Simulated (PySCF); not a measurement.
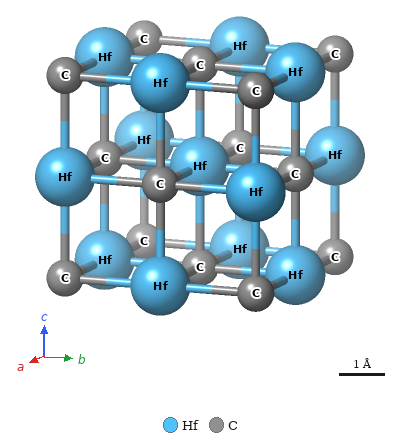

Fig. 1: The structure (ball-and-stick view of the cell 4 times as large as that of the calculation, set on its symmetry axes, seen slightly off an axis). An atom can appear more than once, as a periodic image.

## Density-of-states run of HfC

The run: density-of-states run of HfC (2 atoms in the cell). Method and program: Kohn-Sham DFT of a periodic cell in Gaussian orbitals, PBE, DZVP-MOLOPT-SR/GTH-PBE, no spin polarisation (PySCF 2.14.0).

The structure derives from an entry of the Crystallography Open Database. It belongs to a series of runs on one base structure; here: potentials = DZVP-MOLOPT-SR/GTH-PBE.

### Log
```
Discarded 0 diffused primitive functions, 0 contracted functions

PySCF version 2.14.0

[INPUT] verbose = 4
[INPUT] num. atoms = 2
[INPUT] num. electrons = 16
[INPUT] charge = 0
[INPUT] spin (= nelec alpha-beta = 2S) = 0
[INPUT] symmetry False subgroup None
[INPUT] Mole.unit = angstrom
[INPUT] Symbol           X                Y                Z      unit          X                Y                Z       unit  Magmom
[INPUT]  1 Hf     2.325000000000   2.325000000000   2.325000000000 AA    4.393613239614   4.393613239614   4.393613239614 Bohr   0.0
[INPUT]  2 C      0.000000000000   0.000000000000   0.000000000000 AA    0.000000000000   0.000000000000   0.000000000000 Bohr   0.0

nuclear repulsion = -47.693791140185
number of shells = 7
number of NR pGTOs = 141
number of NR cGTOs = 39
basis = {'C': 'DZVP-MOLOPT-SR-GTH-q4', 'Hf': 'DZVP-MOLOPT-SR-GTH-q12'}
ecp = {}
lattice vectors  a1 [0.000000000, 4.393613240, 4.393613240]
                 a2 [4.393613240, 0.000000000, 4.393613240]
                 a3 [4.393613240, 4.393613240, 0.000000000]
dimension = 3
low_dim_ft_type = None
Cell volume = 169.627
exp_to_discard = 0.02
rcut = 33.84147519921869 (nimgs = [7 7 7])
precision = 1e-08
pseudo = {'C': 'GTH-PBE-q4', 'Hf': 'GTH-PBE-q12'}
ke_cutoff = 168
    = [39 39 39] mesh (59319 PWs)
Create scanner for <class 'pyscf.pbc.scf.smearing.SmearingKRKS'>
Set new lattice vectors
[[0.    2.325 2.325]
 [2.325 0.    2.325]
 [2.325 2.325 0.   ]]
New geometry
   1 Hf     2.325000000000   2.325000000000   2.325000000000 AA    4.393613239614   4.393613239614   4.393613239614 Bohr
   2 C      0.000000000000   0.000000000000   0.000000000000 AA    0.000000000000   0.000000000000   0.000000000000 Bohr
Discarded 0 diffused primitive functions, 0 contracted functions

******** <class 'pyscf.scf.hf.SmearingKRKS_Scanner'> ********
method = SmearingKRKS_Scanner
initial guess = minao
damping factor = 0
level_shift factor = 0
DIIS = <class 'pyscf.scf.diis.CDIIS'>
diis_start_cycle = 1
diis_space = 8
diis_damp = 0
SCF conv_tol = 1e-07
SCF conv_tol_grad = None
SCF max_cycles = 60
direct_scf = True
direct_scf_tol = 1e-13

******** PBC SCF flags ********
N kpts = 8
Exchange divergence treatment (exxdiv) = ewald
    madelung (= occupied orbital energy shift) = 0.2608822069712282
    Total energy shift due to Ewald probe charge = -1/2 * Nelec*madelung = -2.08705765577
Smearing method = fermi
DF object = <pyscf.pbc.df.fft.FFTDF object>
XC functionals = pbe
small_rho_cutoff = 0
Uniform grid, mesh = [39 39 39]
Set gradient conv threshold to 0.000316228
nelec by numeric integration = 15.999999999999591
init E= -55.0381270501547
    sigma = 0.00183747  Optimized mu = 0.590783769419  entropy = 0.000705510739788
nelec by numeric integration = 16.00000000000294
    Total E(T) = -54.9654040428981  Free energy = -54.9654053392529  E0 = -54.9654046910755
cycle= 1 E= -54.9654040428981  delta_E= 0.0727  |g|= 0.156  |ddm|= 10.8
    sigma = 0.00183747  Optimized mu = 0.600807654534  entropy = 0.00298092860135
nelec by numeric integration = 16.000000000003215
    Total E(T) = -54.9642652591793  Free energy = -54.9642707365461  E0 = -54.9642679978627
cycle= 2 E= -54.9642652591793  delta_E= 0.00114  |g|= 0.226  |ddm|= 1.13
    sigma = 0.00183747  Optimized mu = 0.59412513049  entropy = 0.000548917791906
nelec by numeric integration = 16.000000000002714
    Total E(T) = -54.9666735131522  Free energy = -54.9666745217722  E0 = -54.9666740174622
cycle= 3 E= -54.9666735131522  delta_E= -0.00241  |g|= 0.0106  |ddm|= 0.639
    sigma = 0.00183747  Optimized mu = 0.594986425391  entropy = 0.000536215789527
nelec by numeric integration = 16.000000000002633
    Total E(T) = -54.9666804263369  Free energy = -54.9666814116173  E0 = -54.9666809189771
cycle= 4 E= -54.9666804263369  delta_E= -6.91e-06  |g|= 0.0014  |ddm|= 0.0352
    sigma = 0.00183747  Optimized mu = 0.594886651269  entropy = 0.000537480833409
nelec by numeric integration = 16.000000000002657
    Total E(T) = -54.9666805413634  Free energy = -54.9666815289683  E0 = -54.9666810351658
cycle= 5 E= -54.9666805413634  delta_E= -1.15e-07  |g|= 2.39e-05  |ddm|= 0.00487
    sigma = 0.00183747  Optimized mu = 0.594887361329  entropy = 0.00053746291008
nelec by numeric integration = 16.000000000002668
    Total E(T) = -54.9666805414228  Free energy = -54.9666815289948  E0 = -54.9666810352088
cycle= 6 E= -54.9666805414228  delta_E= -5.94e-11  |g|= 4.48e-08  |ddm|= 8.06e-05
    sigma = 0.00183747  Optimized mu = 0.594887363312  entropy = 0.000537462839877
```

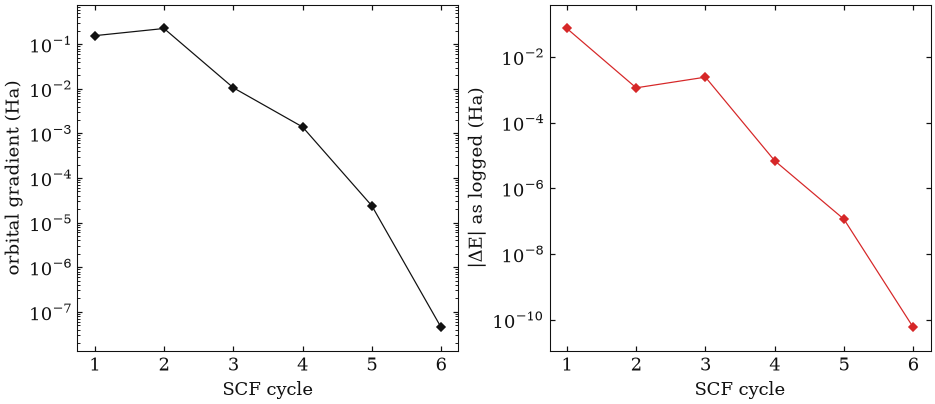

Fig. 2: Convergence of the self-consistent field: orbital gradient and size of the energy change against the SCF cycle. The residual falls almost steadily, with no more than small rises.

```
nelec by numeric integration = 16.000000000002693
    Total E(T) = -54.9666805414228  Free energy = -54.9666815289946  E0 = -54.9666810352087
Extra cycle  E= -54.9666805414228  delta_E= 1.42e-14  |g|= 5.09e-08  |ddm|= 3.95e-07
converged SCF energy = -54.9666805414228
ASE energy = -1495.71956245 eV
levels (eV)
k  0.0000  0.0000  0.0000   -43.874 -14.178 -14.178 -14.178 3.373 16.709 16.709 16.709 16.899 16.899 16.899 18.880 18.880
k  0.0000  0.0000  0.5000   -43.832 -14.838 -14.247 -14.247 7.165 9.422 12.632 12.632 20.838 20.838 21.470 23.311 27.119
k -0.0000  0.5000  0.0000   -43.832 -14.838 -14.247 -14.247 7.165 9.422 12.632 12.632 20.838 20.838 21.470 23.311 27.119
k  0.0000  0.5000  0.5000   -43.818 -14.759 -14.405 -14.405 5.306 12.984 13.699 15.633 15.633 20.789 22.191 22.191 24.139
k  0.5000 -0.0000 -0.0000   -43.832 -14.838 -14.247 -14.247 7.165 9.422 12.632 12.632 20.838 20.838 21.470 23.311 27.119
k  0.5000  0.0000  0.5000   -43.818 -14.759 -14.405 -14.405 5.306 12.984 13.699 15.633 15.633 20.789 22.191 22.191 24.139
k  0.5000  0.5000  0.0000   -43.818 -14.759 -14.405 -14.405 5.306 12.984 13.699 15.633 15.633 20.789 22.191 22.191 24.139
k  0.5000  0.5000  0.5000   -43.832 -14.838 -14.247 -14.247 7.165 9.422 12.632 12.632 20.838 20.838 21.470 23.311 27.119
Mulliken charges [ 0.49623 -0.49623]
    0.60    0.0000
    1.10    0.0000
    1.60    0.0000
    2.10    0.0000
    2.60    0.0000
    3.10    0.1262
    3.60    0.2126
    4.10    0.0000
    4.60    0.0000
    5.10    0.7765
    5.60    0.2924
    6.10    0.0000
    6.60    0.0022
    7.10    2.4242
    7.60    0.0394
    8.10    0.0000
    8.60    0.0000
    9.10    0.2660
    9.60    1.3141
   10.10    0.0001
   10.60    0.0000
   11.10    0.0000
   11.60    0.0000
   12.10    0.0100
   12.60    5.2781
   13.10    1.5181
   13.60    1.6037
   14.10    0.0561
   14.60    0.0000
   15.10    0.0072
   15.60    3.8944
   16.10    0.0318
   16.60    1.8046
   17.10    0.8823
   17.60    0.0000
   18.10    0.0000
   18.60    0.2341
   19.10    0.4518
   19.60    0.0000
   20.10    0.0001
   20.60    2.4061
   21.10    1.5219
   21.60    1.8311
   22.10    3.3152
   22.60    0.1035
   23.10    1.6272
   23.60    0.4218
   24.10    1.9274
   24.60    0.0178
   25.10    0.4583
   25.60    0.5386
```

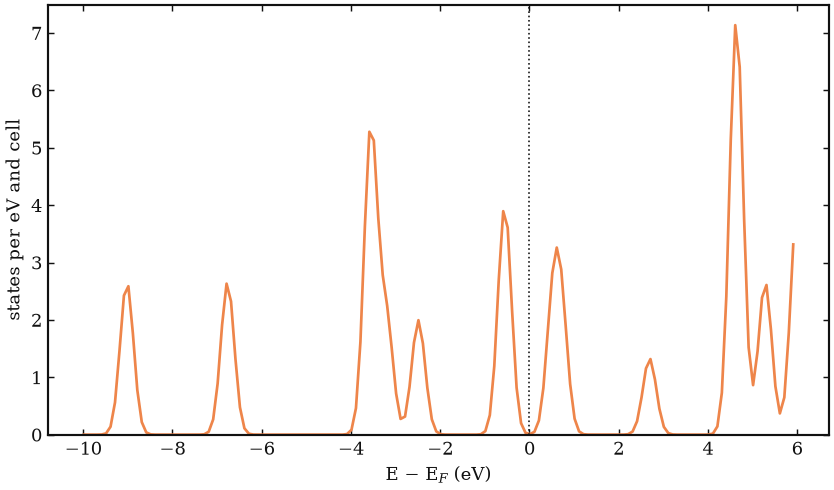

Fig. 3: Density of states from the levels on the mesh of the run, whose fine structure reflects that mesh, with energies from the Fermi level of the run. At the top of the window the curve may fall because the computed bands end.

This output came from the following input.

### Input
```python
import json
import numpy as np
from pyscf.pbc import gto, scf, dft, df
from pyscf.pbc.tools import pyscf_ase
import spglib
from ase import Atoms
from ase.io import read

conv = read('HfC.cif')
a, x, z = spglib.find_primitive((conv.cell[:], conv.get_scaled_positions(), conv.numbers), symprec=1e-4)
atoms = Atoms(z, cell=a, scaled_positions=x, pbc=True)
cell = pyscf_ase.cell_from_ase(atoms)
cell.basis = {'C': 'DZVP-MOLOPT-SR-GTH-q4', 'Hf': 'DZVP-MOLOPT-SR-GTH-q12'}
cell.pseudo = {'C': 'GTH-PBE-q4', 'Hf': 'GTH-PBE-q12'}
cell.ke_cutoff = 168  # hartree
cell.exp_to_discard = 0.02
cell.precision = 1e-08
cell.max_memory = 5880  # MB
cell.verbose = 4
cell.build()

res = {}
kpts = cell.make_kpts([2, 2, 2])
mf = dft.KRKS(cell, kpts, xc='pbe')
mf = mf.multigrid_numint()
mf = mf.smearing(sigma=0.00183747, method='fermi')  # hartree
mf.conv_tol = 1e-07
mf.max_cycle = 60

atoms.calc = pyscf_ase.PySCF(method=mf)
print('ASE energy = %.8f eV' % atoms.get_potential_energy())
mf = atoms.calc.method_scan
res.update(converged=bool(mf.converged), e_tot=mf.e_tot, nelec=cell.nelectron, nao=cell.nao, mesh=list(map(int, cell.mesh)), a=cell.lattice_vectors().tolist(), coords=cell.atom_coords().tolist(),
           mo_energy=[np.real(x).tolist() for x in mf.mo_energy], mo_occ=[np.real(x).tolist() for x in mf.mo_occ])
res.update(e_free=mf.e_free, e_zero=mf.e_zero)
res.update(kpts=cell.get_scaled_kpts(kpts).tolist())
res['parts'] = {k: float(np.real(v)) for k, v in mf.scf_summary.items() if np.isscalar(v)}
json.dump(res, open('results.json', 'w'))
if not mf.converged:
    raise SystemExit('SCF not converged')

print('levels (eV)')
for i, kp in enumerate(res['kpts'][:40]):
    print('k %7.4f %7.4f %7.4f  ' % tuple(kp), ' '.join('%.3f' % (x * 27.211386) for x in res['mo_energy'][i][:13]))

# Mulliken populations
dm, s = np.asarray(mf.make_rdm1()), np.asarray(mf.get_ovlp())
sites = cell.aoslice_by_atom()[:, 2:]
tot = np.einsum('kij,kji->i', dm, s).real / len(kpts)
res['mulliken'] = [cell.atom_charge(i) - tot[a0:a1].sum() for i, (a0, a1) in enumerate(sites)]
print('Mulliken charges', np.round(res['mulliken'], 5))

# density of states, Gaussians of 0.15 eV
e = np.asarray(mf.mo_energy).real.reshape(1, -1) * 27.211386
ef = mf.get_fermi()
ef = np.max(ef) * 27.211386
x = np.arange(-15, 10.01, 0.1) + round(ef, 1)
dos = np.exp(-((x[:, None, None] - e) / 0.15) ** 2 / 2).sum(-1).T / (0.15 * np.sqrt(2 * np.pi) * len(kpts)) * 2
res.update(dos_e=x.tolist(), dos=dos.tolist())
for a, b in zip(x[::5], dos.T[::5]):
    print('%8.2f' % a, ' '.join('%9.4f' % y for y in b))
res['done'] = True
json.dump(res, open('results.json', 'w'))
```

### File HfC.cif
```
data_HfC
_cell_length_a 4.65000000
_cell_length_b 4.65000000
_cell_length_c 4.65000000
_cell_angle_alpha 90.00000000
_cell_angle_beta 90.00000000
_cell_angle_gamma 90.00000000
_space_group_name_H-M_alt 'Fm-3m'
_space_group_name_Hall '-F 4 2 3'
_space_group_IT_number 225
loop_
_space_group_symop_operation_xyz
'x,y,z'
'-x,-y,-z'
'-y,x,z'
'y,-x,-z'
'-x,-y,z'
'x,y,-z'
'y,-x,z'
'-y,x,-z'
'x,-y,-z'
'-x,y,z'
'-y,-x,-z'
'y,x,z'
'-x,y,-z'
'x,-y,z'
'y,x,-z'
'-y,-x,z'
'z,x,y'
'-z,-x,-y'
'z,-y,x'
'-z,y,-x'
'z,-x,-y'
'-z,x,y'
'z,y,-x'
'-z,-y,x'
'-z,x,-y'
'z,-x,y'
'-z,-y,-x'
'z,y,x'
'-z,-x,y'
'z,x,-y'
'-z,y,x'
'z,-y,-x'
'y,z,x'
'-y,-z,-x'
'x,z,-y'
'-x,-z,y'
'-y,z,-x'
'y,-z,x'
'-x,z,y'
'x,-z,-y'
'-y,-z,x'
'y,z,-x'
'-x,-z,-y'
'x,z,y'
'y,-z,-x'
'-y,z,x'
'x,-z,y'
'-x,z,-y'
'x,y+1/2,z+1/2'
'-x,-y+1/2,-z+1/2'
'-y,x+1/2,z+1/2'
'y,-x+1/2,-z+1/2'
'-x,-y+1/2,z+1/2'
'x,y+1/2,-z+1/2'
'y,-x+1/2,z+1/2'
'-y,x+1/2,-z+1/2'
'x,-y+1/2,-z+1/2'
'-x,y+1/2,z+1/2'
'-y,-x+1/2,-z+1/2'
'y,x+1/2,z+1/2'
'-x,y+1/2,-z+1/2'
'x,-y+1/2,z+1/2'
'y,x+1/2,-z+1/2'
'-y,-x+1/2,z+1/2'
'z,x+1/2,y+1/2'
'-z,-x+1/2,-y+1/2'
'z,-y+1/2,x+1/2'
'-z,y+1/2,-x+1/2'
'z,-x+1/2,-y+1/2'
'-z,x+1/2,y+1/2'
'z,y+1/2,-x+1/2'
'-z,-y+1/2,x+1/2'
'-z,x+1/2,-y+1/2'
'z,-x+1/2,y+1/2'
'-z,-y+1/2,-x+1/2'
'z,y+1/2,x+1/2'
'-z,-x+1/2,y+1/2'
'z,x+1/2,-y+1/2'
'-z,y+1/2,x+1/2'
'z,-y+1/2,-x+1/2'
'y,z+1/2,x+1/2'
'-y,-z+1/2,-x+1/2'
'x,z+1/2,-y+1/2'
'-x,-z+1/2,y+1/2'
'-y,z+1/2,-x+1/2'
'y,-z+1/2,x+1/2'
'-x,z+1/2,y+1/2'
'x,-z+1/2,-y+1/2'
'-y,-z+1/2,x+1/2'
'y,z+1/2,-x+1/2'
'-x,-z+1/2,-y+1/2'
'x,z+1/2,y+1/2'
'y,-z+1/2,-x+1/2'
'-y,z+1/2,x+1/2'
'x,-z+1/2,y+1/2'
'-x,z+1/2,-y+1/2'
'x+1/2,y,z+1/2'
'-x+1/2,-y,-z+1/2'
'-y+1/2,x,z+1/2'
'y+1/2,-x,-z+1/2'
'-x+1/2,-y,z+1/2'
'x+1/2,y,-z+1/2'
'y+1/2,-x,z+1/2'
'-y+1/2,x,-z+1/2'
'x+1/2,-y,-z+1/2'
'-x+1/2,y,z+1/2'
'-y+1/2,-x,-z+1/2'
'y+1/2,x,z+1/2'
'-x+1/2,y,-z+1/2'
'x+1/2,-y,z+1/2'
'y+1/2,x,-z+1/2'
'-y+1/2,-x,z+1/2'
'z+1/2,x,y+1/2'
'-z+1/2,-x,-y+1/2'
'z+1/2,-y,x+1/2'
'-z+1/2,y,-x+1/2'
'z+1/2,-x,-y+1/2'
'-z+1/2,x,y+1/2'
'z+1/2,y,-x+1/2'
'-z+1/2,-y,x+1/2'
'-z+1/2,x,-y+1/2'
'z+1/2,-x,y+1/2'
'-z+1/2,-y,-x+1/2'
'z+1/2,y,x+1/2'
'-z+1/2,-x,y+1/2'
'z+1/2,x,-y+1/2'
'-z+1/2,y,x+1/2'
'z+1/2,-y,-x+1/2'
'y+1/2,z,x+1/2'
'-y+1/2,-z,-x+1/2'
'x+1/2,z,-y+1/2'
'-x+1/2,-z,y+1/2'
'-y+1/2,z,-x+1/2'
'y+1/2,-z,x+1/2'
'-x+1/2,z,y+1/2'
'x+1/2,-z,-y+1/2'
'-y+1/2,-z,x+1/2'
'y+1/2,z,-x+1/2'
'-x+1/2,-z,-y+1/2'
'x+1/2,z,y+1/2'
'y+1/2,-z,-x+1/2'
'-y+1/2,z,x+1/2'
'x+1/2,-z,y+1/2'
'-x+1/2,z,-y+1/2'
'x+1/2,y+1/2,z'
'-x+1/2,-y+1/2,-z'
'-y+1/2,x+1/2,z'
'y+1/2,-x+1/2,-z'
'-x+1/2,-y+1/2,z'
'x+1/2,y+1/2,-z'
'y+1/2,-x+1/2,z'
'-y+1/2,x+1/2,-z'
'x+1/2,-y+1/2,-z'
'-x+1/2,y+1/2,z'
'-y+1/2,-x+1/2,-z'
'y+1/2,x+1/2,z'
'-x+1/2,y+1/2,-z'
'x+1/2,-y+1/2,z'
'y+1/2,x+1/2,-z'
'-y+1/2,-x+1/2,z'
'z+1/2,x+1/2,y'
'-z+1/2,-x+1/2,-y'
'z+1/2,-y+1/2,x'
'-z+1/2,y+1/2,-x'
'z+1/2,-x+1/2,-y'
'-z+1/2,x+1/2,y'
'z+1/2,y+1/2,-x'
'-z+1/2,-y+1/2,x'
'-z+1/2,x+1/2,-y'
'z+1/2,-x+1/2,y'
'-z+1/2,-y+1/2,-x'
'z+1/2,y+1/2,x'
'-z+1/2,-x+1/2,y'
'z+1/2,x+1/2,-y'
'-z+1/2,y+1/2,x'
'z+1/2,-y+1/2,-x'
'y+1/2,z+1/2,x'
'-y+1/2,-z+1/2,-x'
'x+1/2,z+1/2,-y'
'-x+1/2,-z+1/2,y'
'-y+1/2,z+1/2,-x'
'y+1/2,-z+1/2,x'
'-x+1/2,z+1/2,y'
'x+1/2,-z+1/2,-y'
'-y+1/2,-z+1/2,x'
'y+1/2,z+1/2,-x'
'-x+1/2,-z+1/2,-y'
'x+1/2,z+1/2,y'
'y+1/2,-z+1/2,-x'
'-y+1/2,z+1/2,x'
'x+1/2,-z+1/2,y'
'-x+1/2,z+1/2,-y'
loop_
_atom_site_label
_atom_site_type_symbol
_atom_site_symmetry_multiplicity
_atom_site_Wyckoff_symbol
_atom_site_fract_x
_atom_site_fract_y
_atom_site_fract_z
_atom_site_occupancy
Hf1 Hf 4 b 0.5000000000 0.0000000000 0.0000000000 1
C1 C 4 a 0.0000000000 0.0000000000 0.0000000000 1
```

Launch command:
```bash
OMP_NUM_THREADS=4 python -u run.py > log
```

### Results in brief

| quantity | value |
| --- | --- |
| outcome | converged |
| space group (tolerance 0.01 Å) | Fm-3m (225) |
| electrons treated | 16 |
| free energy | −1495.7196 eV |
| total energy | −1495.7196 eV |
| Fermi energy | 16.188 eV |
| gap on the k-point mesh | none (metallic) |
| hardware | 4 threads of AMD EPYC (Zen 5), 32 GiB of memory available, shared host |
| wall time | 6.6 min (CPU time 26 min) |
| peak memory | 1 GiB |

### Notes

Points of doubt noted for this run: coarse mesh. Spin–orbit coupling is left out, which matters for Hf. The k-point mesh may be coarse for a cell of this size, so the results may not be converged.
